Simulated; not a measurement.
# Energy of Yb along an even scaling of the cell

System: Yb (Fm-3m, 1 atom in the cell).
Method: Kohn-Sham DFT of a periodic cell, PBE, built-in PAW, spin-polarised.

The 5 runs differ only in the geometry, by an even scaling of the cell at fixed fractional positions. The structure derives from an entry of the Crystallography Open Database.

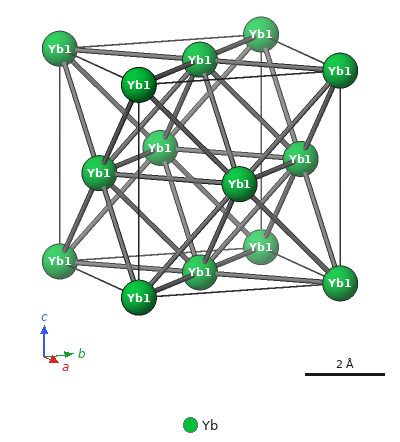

Figure 1. The structure of run 3 (ball-and-stick view of the cell 4 times as large as that of the calculation, set on its symmetry axes, seen slightly off an axis; atoms are numbered from 1 in the order of the input).

**Input of run 3**
```yaml
crystal:
  lattice:
    - [0.0, 2.7612667546, 2.7612667546]
    - [2.7612667546, 0.0, 2.7612667546]
    - [2.7612667546, 2.7612667546, 0.0]
  atoms:
    - { symbol: Yb, position: [0.0, 0.0, 0.0], spin: 1.0 }
hamiltonian:
  xc: pbe
  pseudopotentials: { kind: paw }
magnetization:
  spin_polarized: true
kpoints:
  mp_grid: { grid: [8, 8, 8] }
scf:
  occupations: { method: fermi_dirac, width: 0.05 }
output:
  forces: true
  stress: true
  eigenvalues: true
```

Command:
```bash
dft run input.yaml --threads 1 --pin off --max-ram 2560MiB --backend cpu --events-out ev --progress --plain --runs-dir out
```

Run 2 differs from it as follows:
```diff
-    - [0.0, 2.7612667546, 2.7612667546]
-    - [2.7612667546, 0.0, 2.7612667546]
-    - [2.7612667546, 2.7612667546, 0.0]
+    - [0.0, 2.7246893782, 2.7246893782]
+    - [2.7246893782, 0.0, 2.7246893782]
+    - [2.7246893782, 2.7246893782, 0.0]
```

**Results, with one run withheld**

| run | volume per atom (Å³) | free energy per atom, from the lowest run given (meV) | pressure (GPa) |
| --- | --- | --- | --- |
| 1 | 39.630 | 0.00 | −1.67 |
| 2 | 40.456 | ? | ? |
| 3 | 42.107 | 31.31 | −2.34 |
| 4 | 42.933 | 43.84 | −2.52 |
| 5 | 43.758 | 57.23 | −2.68 |

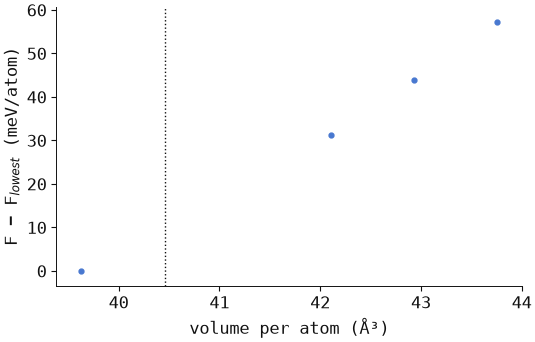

Figure 2. Free energy per atom of the runs given; the dotted line marks run 2.

What should run 2 give?

A quadratic polynomial in V^(−2/3) (the Birch–Murnaghan form), fitted to the 4 runs given, misses them by at most 0.01 meV per atom. With x = V^(−2/3) − 0.08269 Å⁻², it reads F = 30.553 − 11095 x + 5.8314e+05 x² (meV per atom). At run 2 it gives 9.26 meV per atom, and the run itself gives 9.25. The slope of the fit gives a pressure −dF/dV of −1.92 GPa there, and the run prints −1.92 GPa. The fit has no minimum inside this range.

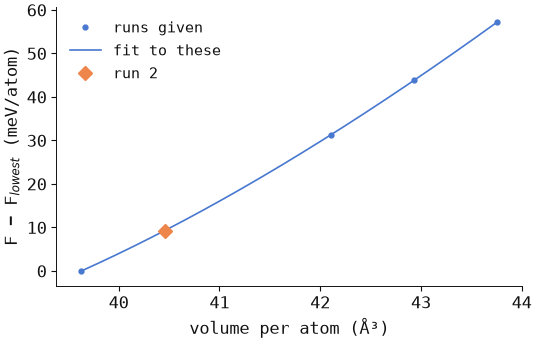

Figure 3. The fit and the withheld run.

**Output, shortened to warnings, some set-up lines, iterations and results (run 2)**
```
Warning: where an SCF of this run starts from atoms to list the orders of its open shells, Yb (site 0, from 0) starts with 0.44 μB on its 4f shell and 0.44 μB on its 5d shell, in the place of the 1.00 μB that the deck gives it: its open shells can hold no more by Hund's first rule. To start from spheres of the given moment, type scf.initial_density.shell_occupations: []
WARN: the starting moments were not kept: the SCF closed with an absolute magnetisation of 8.0e-6 μB, where they sum to 1 μB in size (1 site). That is at most 0.1 of that sum. Measured as dr2_m measures the in/out step, that magnetisation stands 7.9e-12 eV from none, at or under the dr2_threshold of 1.0e-7 eV: it is no larger than a step whose dr2_m would equal this threshold. The system may hold …
Basis set: ecut = 420 eV, 749 PW (Γ), exchange–correlation on 54×54×54 points (8 copies of the dense FFT grid, shifted against one another)
Symmetry: 48 space group operations
k-points: 29 of 512
Initial density: superposition of atomic densities (chi_scale 0.1, normalization cell)
[...]
SCF iter   1: F=—  HF=-13794.848562 eV  |F-HF|=—  |Δ(HF+E_count)|=         —  Δρ=2.68e-2 (↑2.68e-2 ↓2.30e-2)  dr2=4.89e-2  dr2_m=2.24e-1  M=0.312 μB ∫|m|=0.312 μB  β_m=0.30  …
SCF iter   2: F=—  HF=-13794.863568 eV  |F-HF|=—  |Δ(HF+E_count)|=   1.50e-2  Δρ=2.11e-2 (↑2.06e-2 ↓2.11e-2)  dr2=2.88e-2  dr2_m=1.56e-1  M=0.243 μB ∫|m|=0.243 μB  β_m=0.47  …
SCF iter   3: F=—  HF=-13795.024818 eV  |F-HF|=—  |Δ(HF+E_count)|=   1.61e-1  Δρ=1.00e-2 (↑1.00e-2 ↓2.78e-3)  dr2=2.20e-2  dr2_m=1.33e-2  M=0.048 μB ∫|m|=0.077 μB  β_m=0.46  …
SCF iter   4: F=—  HF=-13794.978780 eV  |F-HF|=—  |Δ(HF+E_count)|=   4.60e-2  Δρ=9.30e-3 (↑9.30e-3 ↓1.64e-3)  dr2=2.56e-2  dr2_m=9.98e-3  M=0.006 μB ∫|m|=0.050 μB  β_m=0.73  …
SCF iter   5: F=—  HF=-13794.982008 eV  |F-HF|=—  |Δ(HF+E_count)|=   3.23e-3  Δρ=4.07e-3 (↑2.40e-3 ↓4.07e-3)  dr2=1.58e-2  dr2_m=3.49e-4  M=0.021 μB ∫|m|=0.042 μB  β_m=0.87  …
[... 5 lines ...]
SCF iter  11: F=—  HF=-13795.002960 eV  |F-HF|=—  |Δ(HF+E_count)|=   7.00e-7  Δρ=9.24e-6 (↑2.44e-6 ↓9.24e-6)  dr2=4.36e-8  dr2_m=6.28e-9  M=0.000 μB ∫|m|=0.000 μB  β_m=0.99  …
SCF iter  12: F=—  HF=-13795.002960 eV  |F-HF|=—  |Δ(HF+E_count)|=   1.39e-7  Δρ=3.54e-6 (↑1.24e-6 ↓3.54e-6)  dr2=4.26e-9  dr2_m=1.84e-9  M=0.000 μB ∫|m|=0.000 μB  β_m=0.99  …
SCF iter  13: F=-13795.002960 eV  HF=-13795.002960 eV  |F-HF|=1.56e-8  |Δ(HF+E_count)|=   1.89e-8  Δρ=3.37e-6 (↑3.37e-6 ↓2.61e-6)  dr2=1.22e-8  dr2_m=7.51e-11  M=0.000 μB …
SCF iter  14: F=-13795.002960 eV  HF=-13795.002960 eV  |F-HF|=4.92e-9  |Δ(HF+E_count)|=  3.69e-10  Δρ=1.68e-6 (↑1.65e-6 ↓1.68e-6)  dr2=3.92e-9  dr2_m=3.11e-12  M=0.000 μB …
SCF 1 converged in 14 iterations: F = -13795.002960 eV  dr2 = 3.92e-9
WARN: the starting moments were not kept: the SCF closed with an absolute magnetisation of 8.0e-6 μB, where they sum to 1 μB in size (1 site). That is at most 0.1 of that sum. Measured as dr2_m measures the in/out step, that magnetisation stands 7.9e-12 eV from none, at or under the dr2_threshold …
SCF converged after 14 iterations
Magnetization: 0.0000 μB (12.0000 up, 12.0000 down)
Absolute magnetization: 0.0000 μB (∫|ρ↑−ρ↓|, with the PAW one-centre terms)
Spin contamination: 0.0000 ħ² per cell (⟨S²⟩ above its minimum at these occupations)
Per-site moments (μB) at R_I (Å): [(9.720620114382025e-7, 1.5894832271605464)]
Free energy (F): -13795.002960 eV
Harris-Foulkes:  -13795.002960 eV  (|F-HF|=4.92e-9)
Internal energy: -13794.990722 eV  (E = F + TS)
E sigma→0 (E₀):  -13794.996841 eV
Entropy (-TS):   -0.012238 eV (-12.238 meV/atom)
Fermi energy:    9.284189 eV
--- Per-component energies (eV) ---
  E_band       = -33.797302
  E_kinetic    = 350.955443
  E_local      = -6535.558142  (includes V_loc(G=0)·N_el)
  E_nonlocal   = 554.524981
  E_hartree    = 2842.149532
  E_xc         = -161.581858
  E_vxc        = -201.041929  (∫ρ·V_xc dr)
  E_paw        = -7356.299122  (= ΣΔE_a)
  E_vpaw       = 113.016577  (= ΣTr[D̂ρ^β])
[...]
```

Warnings of the run: starting moments were lost or changed.

Timing: 5 timed runs behind this (PBE single point) took 3.6 to 4.2 s of wall time each (median 3.8 s), on one thread of Intel Xeon at 2.3 GHz. The hosts were shared, and the program was a development build.
